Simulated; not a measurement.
## Field-gradient calculation of Cd26SbTe27 (charge +1) (part 1 of 2)

The run: field-gradient calculation of Cd26SbTe27 (defect cell, 54 atoms in the cell, total charge +1). Method and program: DFT, PBE, plane-wave PAW, default files, scalar-relativistic, no spin polarisation.

The structure derives from an entry of the Crystallography Open Database. It belongs to a series of runs on one base structure; here: Sb on a Cd site, charge +1, host positions.

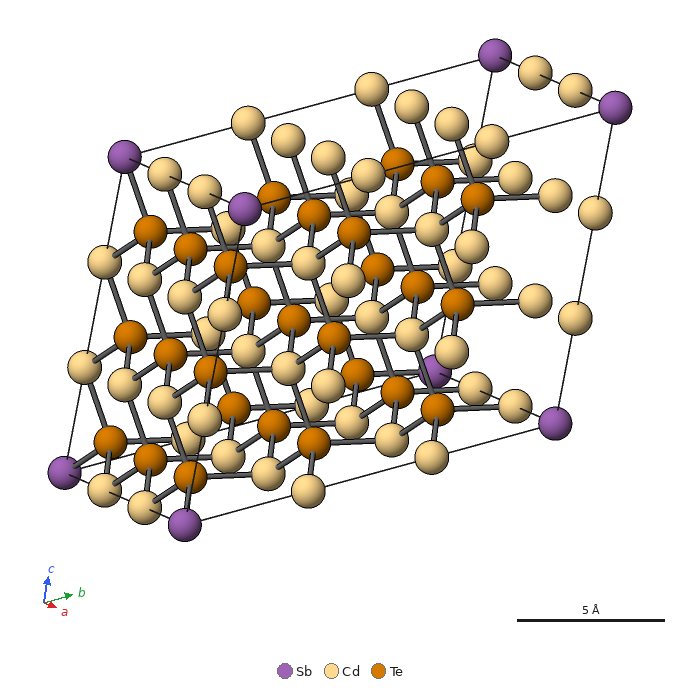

**Figure 1.** The structure as given in the input (ball-and-stick view of the cell of the calculation, seen slightly off an axis). Near neighbours in the crystal (not all of them lie inside the picture): Sb has 4 Te at 2.78 Å; Cd has 4 Te at 2.78 Å; Te has 3 Cd at 2.78 Å and 1 Sb at 2.78 Å; Te has 4 Cd at 2.78 Å.

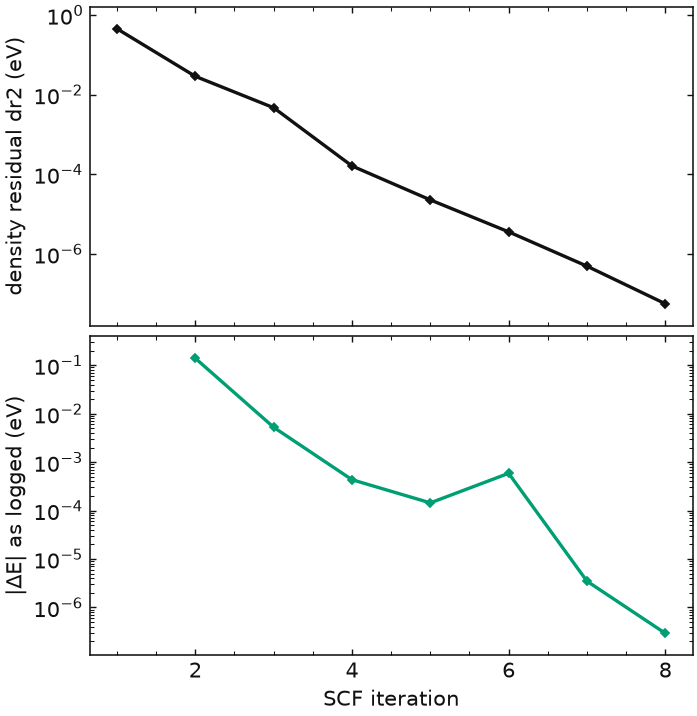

**Figure 2.** Convergence of the self-consistent field: density residual dr2 and size of the energy change against the SCF iteration. The residual falls at every step.

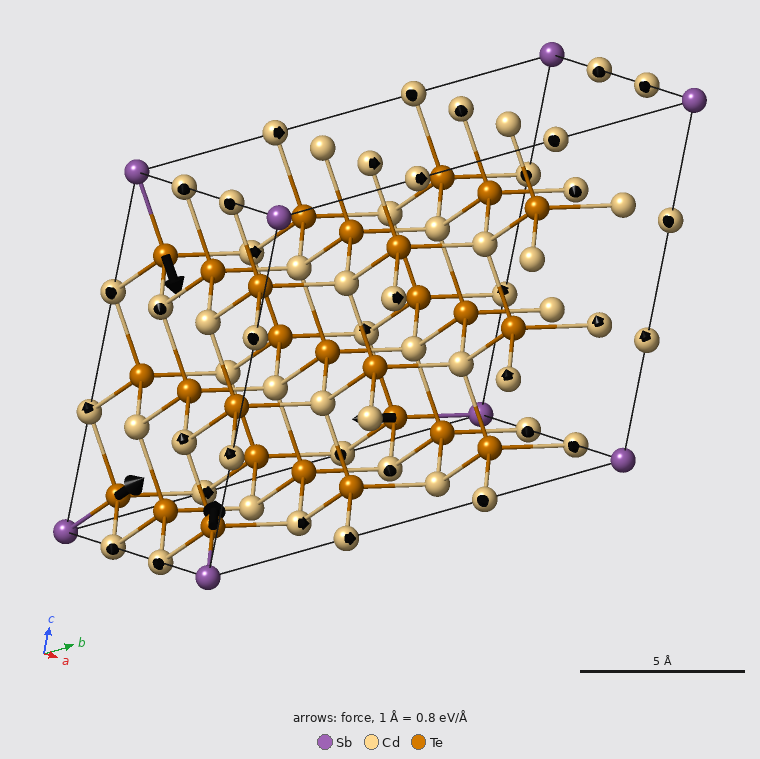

**Figure 3.** Forces on the atoms as black arrows (ball-and-stick view of the cell of the calculation, seen slightly off an axis); the smallest are left out. The largest act on Te28, Te30, Te34, Te46 (1.11 eV/Å). Atoms are counted from 1 in the order of the input and aren't labelled in the picture. The geometry is not a stationary point of this energy.

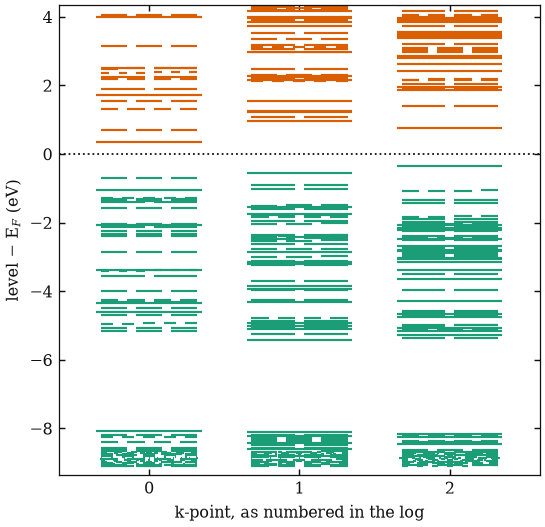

**Figure 4.** Kohn–Sham levels near the Fermi level (dotted) at the few k-points that the log prints; levels within 0.02 eV of each other stand side by side. Among these points the highest filled and lowest empty levels are 0.70 eV apart, which is the gap on the mesh.

The input and output of the run follow.

Input file:
```yaml
crystal:
  lattice:
    - [0.0, 9.615, 9.615]
    - [9.615, 0.0, 9.615]
    - [9.615, 9.615, 0.0]
  atoms:
    - { symbol: Sb, position: [0.0, 0.0, 0.0] }
    - { symbol: Cd, position: [0.0, 0.0, 0.3333333333] }
    - { symbol: Cd, position: [0.0, 0.0, 0.6666666667] }
    - { symbol: Cd, position: [0.0, 0.3333333333, 0.0] }
    - { symbol: Cd, position: [0.0, 0.3333333333, 0.3333333333] }
    - { symbol: Cd, position: [0.0, 0.3333333333, 0.6666666667] }
    - { symbol: Cd, position: [0.0, 0.6666666667, 0.0] }
    - { symbol: Cd, position: [0.0, 0.6666666667, 0.3333333333] }
    - { symbol: Cd, position: [0.0, 0.6666666667, 0.6666666667] }
    - { symbol: Cd, position: [0.3333333333, 0.0, 0.0] }
    - { symbol: Cd, position: [0.3333333333, 0.0, 0.3333333333] }
    - { symbol: Cd, position: [0.3333333333, 0.0, 0.6666666667] }
    - { symbol: Cd, position: [0.3333333333, 0.3333333333, 0.0] }
    - { symbol: Cd, position: [0.3333333333, 0.3333333333, 0.3333333333] }
    - { symbol: Cd, position: [0.3333333333, 0.3333333333, 0.6666666667] }
    - { symbol: Cd, position: [0.3333333333, 0.6666666667, 0.0] }
    - { symbol: Cd, position: [0.3333333333, 0.6666666667, 0.3333333333] }
    - { symbol: Cd, position: [0.3333333333, 0.6666666667, 0.6666666667] }
    - { symbol: Cd, position: [0.6666666667, 0.0, 0.0] }
    - { symbol: Cd, position: [0.6666666667, 0.0, 0.3333333333] }
    - { symbol: Cd, position: [0.6666666667, 0.0, 0.6666666667] }
    - { symbol: Cd, position: [0.6666666667, 0.3333333333, 0.0] }
    - { symbol: Cd, position: [0.6666666667, 0.3333333333, 0.3333333333] }
    - { symbol: Cd, position: [0.6666666667, 0.3333333333, 0.6666666667] }
    - { symbol: Cd, position: [0.6666666667, 0.6666666667, 0.0] }
    - { symbol: Cd, position: [0.6666666667, 0.6666666667, 0.3333333333] }
    - { symbol: Cd, position: [0.6666666667, 0.6666666667, 0.6666666667] }
    - { symbol: Te, position: [0.0833333333, 0.0833333333, 0.0833333333] }
    - { symbol: Te, position: [0.0833333333, 0.0833333333, 0.4166666667] }
    - { symbol: Te, position: [0.0833333333, 0.0833333333, 0.75] }
    - { symbol: Te, position: [0.0833333333, 0.4166666667, 0.0833333333] }
    - { symbol: Te, position: [0.0833333333, 0.4166666667, 0.4166666667] }
    - { symbol: Te, position: [0.0833333333, 0.4166666667, 0.75] }
    - { symbol: Te, position: [0.0833333333, 0.75, 0.0833333333] }
    - { symbol: Te, position: [0.0833333333, 0.75, 0.4166666667] }
    - { symbol: Te, position: [0.0833333333, 0.75, 0.75] }
    - { symbol: Te, position: [0.4166666667, 0.0833333333, 0.0833333333] }
    - { symbol: Te, position: [0.4166666667, 0.0833333333, 0.4166666667] }
    - { symbol: Te, position: [0.4166666667, 0.0833333333, 0.75] }
    - { symbol: Te, position: [0.4166666667, 0.4166666667, 0.0833333333] }
    - { symbol: Te, position: [0.4166666667, 0.4166666667, 0.4166666667] }
    - { symbol: Te, position: [0.4166666667, 0.4166666667, 0.75] }
    - { symbol: Te, position: [0.4166666667, 0.75, 0.0833333333] }
    - { symbol: Te, position: [0.4166666667, 0.75, 0.4166666667] }
    - { symbol: Te, position: [0.4166666667, 0.75, 0.75] }
    - { symbol: Te, position: [0.75, 0.0833333333, 0.0833333333] }
    - { symbol: Te, position: [0.75, 0.0833333333, 0.4166666667] }
    - { symbol: Te, position: [0.75, 0.0833333333, 0.75] }
    - { symbol: Te, position: [0.75, 0.4166666667, 0.0833333333] }
    - { symbol: Te, position: [0.75, 0.4166666667, 0.4166666667] }
    - { symbol: Te, position: [0.75, 0.4166666667, 0.75] }
    - { symbol: Te, position: [0.75, 0.75, 0.0833333333] }
    - { symbol: Te, position: [0.75, 0.75, 0.4166666667] }
    - { symbol: Te, position: [0.75, 0.75, 0.75] }
total_charge: 1
kpoints:
  mp_grid: { grid: [2, 2, 2] }
scf:
  occupations: { method: fermi_dirac, width: 0.01 }
hamiltonian:
  xc: pbe
  pseudopotentials: { kind: paw }
output:
  forces: true
  stress: true
  populations: true
  efg: { quadrupole_moments_barn: { Sb: -0.543 }, contact_densities: true }
```

Launched with:
```bash
dft run input.yaml --threads 4 --pin off --max-ram 10240MiB --backend cpu --events-out ev --progress --plain --runs-dir out
```

What the program printed:
```
Cd, Sb, Te: output.efg is read without spin–orbit coupling, which moves field gradients at and beside such atoms by some per cent and up to a factor of two; PAW files take it under magnetization.noncollinear and magnetization.spin_orbit
Engine: dft, aarch64-unknown-linux-gnu
Pseudopotentials: kind: paw
Pseudopotential: Sb, paw, valence charge 15, recommended cutoff 420 eV (normal), Sb.paw
Pseudopotential: Cd, paw, valence charge 20, recommended cutoff 420 eV (normal), Cd.paw
Pseudopotential: Te, paw, valence charge 16, recommended cutoff 420 eV (normal), Te.paw
Functional definition: PBE
  parameter kappa = 0.804
  parameter beta = 0.06672455060314922
  exchange = pbe_x(kappa = kappa, mu = beta*pi^2/3)
  correlation = pbe_c(beta = beta)
Crystal: 54 atoms, lattice volume = 1777.779 Å³
Basis set: ecut = 420 eV, 34717 PW (Γ), exchange–correlation on 192×192×192 points (8 copies of the dense FFT grid, shifted against one another)
Bands: 580, of which v1, the nominal top of the filled ones, is band 483 counted from 1 (482 counted from 0)
Symmetry: 24 space group operations
Space group: F-43m (ITA 216), of the structure as read, at distance tolerance 1.2e-4 Å
k-points: 3 of 8
Non-local potential: Sb, projectors of the file, l = 0: 2, l = 1: 2, l = 2: 2, l = 3: 2
Non-local potential: Cd, projectors of the file, l = 0: 3, l = 1: 2, l = 2: 2, l = 3: 1
Non-local potential: Te, projectors of the file, l = 0: 2, l = 1: 2, l = 2: 2, l = 3: 2
PAW form: soft (Blöchl's): semilocal exchange-correlation on the pseudo side does not see the compensation charge
PAW one-centre angular grid: Sb, 590 points (default); XC on 64 Gauss nodes
PAW one-centre angular grid: Cd, 590 points (default); XC on 64 Gauss nodes
PAW one-centre angular grid: Te, 590 points (default); XC on 64 Gauss nodes
Initial density: superposition of atomic densities (neutral atoms scaled as one to the charged cell's electrons: chi_scale 0, normalization atom), corrected by the library's trained network
Initial wavefunctions: pseudopotential atomic-orbital guess
Functional: x = pbe(κ = 0.804, μ = 0.2195149727645171), c = pbe(β = 0.06672455060314922)
SCF iter   1: F=—  HF=-409588.125423 eV  |F-HF|=—  |Δ(HF+E_count)|=         —  Δρ=4.76e-3  dr2=4.50e-1  ethr=1.77e-3  ⟨swp⟩=6.0  Hψ=6465  notcnv=0  defer=114
preconditioner: auto → Resta (q_TF=auto, 2.465 Å⁻¹)  ε∞=3.9  [insulator: Δε(μ)=0.665 eV  Ē_g=11.256 eV  σ=0.010 eV  W_gap=1.00  n_scr=458 (ndim 8)  ℏωp=19.3 eV  f_vac=0.176  D(μ)=0.00/eV (n_scr^D=0)  ε∞_Penn≈3.9]
SCF iter   2: F=—  HF=-409587.986479 eV  |F-HF|=—  |Δ(HF+E_count)|=   1.39e-1  Δρ=1.07e-3  dr2=2.87e-2  ethr=4.65e-5  ⟨swp⟩=2.0  Hψ=2737  notcnv=0  defer=272
SCF iter   3: F=—  HF=-409587.981241 eV  |F-HF|=—  |Δ(HF+E_count)|=   5.24e-3  Δρ=4.86e-4  dr2=4.67e-3  ethr=2.97e-6  ⟨swp⟩=2.7  Hψ=2223  notcnv=0  defer=272
SCF iter   4: F=—  HF=-409587.981674 eV  |F-HF|=—  |Δ(HF+E_count)|=   4.33e-4  Δρ=9.36e-5  dr2=1.61e-4  ethr=4.84e-7  ⟨swp⟩=3.0  Hψ=2921  notcnv=0  defer=272
SCF iter   5: F=—  HF=-409587.981819 eV  |F-HF|=—  |Δ(HF+E_count)|=   1.44e-4  Δρ=2.89e-5  dr2=2.26e-5  ethr=1.67e-8  ⟨swp⟩=2.0  Hψ=2659  notcnv=0  defer=272
SCF iter   6: F=—  HF=-409587.981231 eV  |F-HF|=—  |Δ(HF+E_count)|=   5.87e-4  Δρ=1.18e-5  dr2=3.56e-6  ethr=2.34e-9  ⟨swp⟩=2.0  Hψ=2747  notcnv=0  defer=272
SCF iter   7: F=—  HF=-409587.981235 eV  |F-HF|=—  |Δ(HF+E_count)|=   3.48e-6  Δρ=5.23e-6  dr2=4.89e-7  ethr=3.69e-10  ⟨swp⟩=2.0  Hψ=2659  notcnv=0  defer=272
SCF iter   8: F=-409587.981235 eV  HF=-409587.981235 eV  |F-HF|=3.73e-8  |Δ(HF+E_count)|=   2.92e-7  Δρ=1.61e-6  dr2=5.56e-8  ethr=1.04e-11  ⟨swp⟩=14.7  Hψ=10476  notcnv=0
SCF 1 converged in 8 iterations: F = -409587.981235 eV  dr2 = 5.56e-8
  greatest PAW one-centre occupation: 1.000 electrons in one spin orbital (limit 2), on the Cd atom at site 18 (counted from 0), in its partial waves of l = 0
SCF converged after 8 iterations
Free energy (F): -409587.981235 eV
Harris-Foulkes:  -409587.981235 eV  (|F-HF|=3.73e-8)
Internal energy: -409587.981235 eV  (E = F + TS)
E sigma→0 (E₀):  -409587.981235 eV
Fermi energy:    8.659427 eV
--- Per-component energies (eV) ---
  E_band       = -20627.122544
  E_kinetic    = 18231.470563
  E_local      = -142374.952814  (includes V_loc(G=0)·N_el)
  E_nonlocal   = -7146.635096
  E_hartree    = 72071.343353
  E_xc         = -8097.786711
  E_vxc        = -8682.284480  (∫ρ·V_xc dr)
  E_paw        = -236624.455865  (= ΣΔE_a)
  E_vpaw       = -24797.442633  (= ΣTr[D̂ρ^β])
  E_aug_tail   = -0.005560  (compensation charges beyond the density's cutoff)
  E_ewald      = -105646.959105
  E_smearing   = -0.000000  (= −TS)
  E_closure    = -0.000000  (closes the sum)
  E_deformation_potential = 13.087122  (in the stress; not in F)
  Σ components = -409587.981235   (vs F -409587.981235, Δ=0.00e0)
--- Forces (eV/Å), atoms counted from 1 ---
  atom   1  Sb    -0.00000000     0.00000000     0.00000000
  atom   2  Cd     0.14317946     0.14317946    -0.17567459
  atom   3  Cd    -0.14317946    -0.14317946    -0.17567459
  atom   4  Cd     0.14317946    -0.17567459     0.14317946
  atom   5  Cd     0.02866872    -0.02866872    -0.02866872
  atom   6  Cd     0.17567459    -0.14317946     0.14317946
  atom   7  Cd    -0.14317946    -0.17567459    -0.14317946
  atom   8  Cd     0.17567459     0.14317946    -0.14317946
  atom   9  Cd     0.03262132    -0.03262132    -0.03262132
  atom  10  Cd    -0.17567459     0.14317946     0.14317946
  atom  11  Cd    -0.02866872     0.02866872    -0.02866872
  atom  12  Cd    -0.14317946     0.17567459     0.14317946
  atom  13  Cd    -0.02866872    -0.02866872     0.02866872
  atom  14  Cd     0.02866872     0.02866872     0.02866872
  atom  15  Cd     0.00000000    -0.00000000     0.04573872
  atom  16  Cd    -0.14317946     0.14317946     0.17567459
  atom  17  Cd     0.00000000     0.04573872     0.00000000
  atom  18  Cd    -0.04573872    -0.00000000    -0.00000000
  atom  19  Cd    -0.17567459    -0.14317946    -0.14317946
  atom  20  Cd     0.14317946     0.17567459    -0.14317946
  atom  21  Cd    -0.03262132     0.03262132    -0.03262132
  atom  22  Cd     0.14317946    -0.14317946     0.17567459
  atom  23  Cd     0.04573872    -0.00000000    -0.00000000
  atom  24  Cd     0.00000000    -0.04573872    -0.00000000
  atom  25  Cd    -0.03262132    -0.03262132     0.03262132
  atom  26  Cd     0.00000000    -0.00000000    -0.04573872
  atom  27  Cd     0.03262132     0.03262132     0.03262132
  atom  28  Te     0.64302391     0.64302391     0.64302391
  atom  29  Te    -0.00000000     0.00000000     0.03317748
  atom  30  Te    -0.64302391    -0.64302391     0.64302391
  atom  31  Te    -0.00000000     0.03317748     0.00000000
  atom  32  Te    -0.03317748     0.00000000    -0.00000000
  atom  33  Te    -0.03469974     0.03469974    -0.04150970
  atom  34  Te    -0.64302391     0.64302391    -0.64302391
  atom  35  Te    -0.03469974    -0.04150970     0.03469974
  atom  36  Te     0.04150970     0.03469974     0.03469974
  atom  37  Te     0.03317748     0.00000000    -0.00000000
  atom  38  Te    -0.00000000    -0.03317748     0.00000000
  atom  39  Te     0.03469974    -0.03469974    -0.04150970
  atom  40  Te    -0.00000000     0.00000000    -0.03317748
  atom  41  Te    -0.00776459    -0.00776459    -0.00776459
  atom  42  Te     0.00776459     0.00776459    -0.00776459
  atom  43  Te     0.03469974    -0.04150970    -0.03469974
  atom  44  Te     0.00776459    -0.00776459     0.00776459
  atom  45  Te     0.04150970    -0.03469974    -0.03469974
  atom  46  Te     0.64302391    -0.64302391    -0.64302391
  atom  47  Te    -0.04150970    -0.03469974     0.03469974
  atom  48  Te     0.03469974     0.04150970     0.03469974
  atom  49  Te    -0.04150970     0.03469974    -0.03469974
  atom  50  Te    -0.00776459     0.00776459     0.00776459
  atom  51  Te    -0.03469974     0.04150970    -0.03469974
  atom  52  Te     0.03469974     0.03469974     0.04150970
  atom  53  Te    -0.03469974    -0.03469974     0.04150970
  atom  54  Te    -0.00000000     0.00000000     0.00000000
  max |Σ_I F_I| component: 5.97e-16 eV/Å
--- Stress (GPa, compression-positive) ---
        4.744290      -0.000000      -0.000000
       -0.000000       4.744290       0.000000
       -0.000000       0.000000       4.744290
  P = ⅓ Tr σ = 4.7443 GPa (47.443 kbar)
--- PAW observables at the nuclei: V_zz in 10²¹ V/m², potentials from the cell's mean, atoms counted from 1 ---
  atom   1  Sb V_zz =    -0.000000   η = 0.0000   by run symmetry: forbidden   C_q = +0.0000 MHz
            electrostatic potential = -8406.476514 V   contact ρ = 1350201.168078 e/Å³
  atom   2  Cd V_zz =    +2.401054   η = 0.0644   by run symmetry: allowed
            electrostatic potential = -7704.821585 V   contact ρ = 1035922.984752 e/Å³
  atom   3  Cd V_zz =    +2.401054   η = 0.0644   by run symmetry: allowed
            electrostatic potential = -7704.821585 V   contact ρ = 1035922.984752 e/Å³
  atom   4  Cd V_zz =    +2.401054   η = 0.0644   by run symmetry: allowed
            electrostatic potential = -7704.821585 V   contact ρ = 1035922.984752 e/Å³
  atom   5  Cd V_zz =    -0.360257   η = 0.0000   by run symmetry: allowed
            electrostatic potential = -7704.971100 V   contact ρ = 1035922.257335 e/Å³
  atom   6  Cd V_zz =    +2.401054   η = 0.0644   by run symmetry: allowed
            electrostatic potential = -7704.821585 V   contact ρ = 1035922.984752 e/Å³
  atom   7  Cd V_zz =    +2.401054   η = 0.0644   by run symmetry: allowed
            electrostatic potential = -7704.821585 V   contact ρ = 1035922.984752 e/Å³
  atom   8  Cd V_zz =    +2.401054   η = 0.0644   by run symmetry: allowed
            electrostatic potential = -7704.821585 V   contact ρ = 1035922.984752 e/Å³
  atom   9  Cd V_zz =    -0.330705   η = 0.0000   by run symmetry: allowed
            electrostatic potential = -7704.938036 V   contact ρ = 1035921.916809 e/Å³
  atom  10  Cd V_zz =    +2.401054   η = 0.0644   by run symmetry: allowed
            electrostatic potential = -7704.821585 V   contact ρ = 1035922.984752 e/Å³
  atom  11  Cd V_zz =    -0.360257   η = 0.0000   by run symmetry: allowed
            electrostatic potential = -7704.971100 V   contact ρ = 1035922.257335 e/Å³
  atom  12  Cd V_zz =    +2.401054   η = 0.0644   by run symmetry: allowed
            electrostatic potential = -7704.821585 V   contact ρ = 1035922.984752 e/Å³
  atom  13  Cd V_zz =    -0.360257   η = 0.0000   by run symmetry: allowed
            electrostatic potential = -7704.971100 V   contact ρ = 1035922.257335 e/Å³
  atom  14  Cd V_zz =    -0.360257   η = 0.0000   by run symmetry: allowed
            electrostatic potential = -7704.971100 V   contact ρ = 1035922.257335 e/Å³
  atom  15  Cd V_zz =    +0.280093   η = 0.7729   by run symmetry: allowed
            electrostatic potential = -7704.992281 V   contact ρ = 1035922.154792 e/Å³
  atom  16  Cd V_zz =    +2.401054   η = 0.0644   by run symmetry: allowed
            electrostatic potential = -7704.821585 V   contact ρ = 1035922.984752 e/Å³
  atom  17  Cd V_zz =    +0.280093   η = 0.7729   by run symmetry: allowed
            electrostatic potential = -7704.992281 V   contact ρ = 1035922.154792 e/Å³
  atom  18  Cd V_zz =    +0.280093   η = 0.7729   by run symmetry: allowed
            electrostatic potential = -7704.992281 V   contact ρ = 1035922.154792 e/Å³
  atom  19  Cd V_zz =    +2.401054   η = 0.0644   by run symmetry: allowed
            electrostatic potential = -7704.821585 V   contact ρ = 1035922.984752 e/Å³
  atom  20  Cd V_zz =    +2.401054   η = 0.0644   by run symmetry: allowed
            electrostatic potential = -7704.821585 V   contact ρ = 1035922.984752 e/Å³
  atom  21  Cd V_zz =    -0.330705   η = 0.0000   by run symmetry: allowed
            electrostatic potential = -7704.938036 V   contact ρ = 1035921.916809 e/Å³
  atom  22  Cd V_zz =    +2.401054   η = 0.0644   by run symmetry: allowed
            electrostatic potential = -7704.821585 V   contact ρ = 1035922.984752 e/Å³
  atom  23  Cd V_zz =    +0.280093   η = 0.7729   by run symmetry: allowed
```

Time and hardware: a run of the calculation behind this (54 atoms in its input) needed 3.1 min of wall time on 4 threads of Arm Neoverse V1, with a peak memory of 6 GiB. The machine was shared, and the program was a development build.
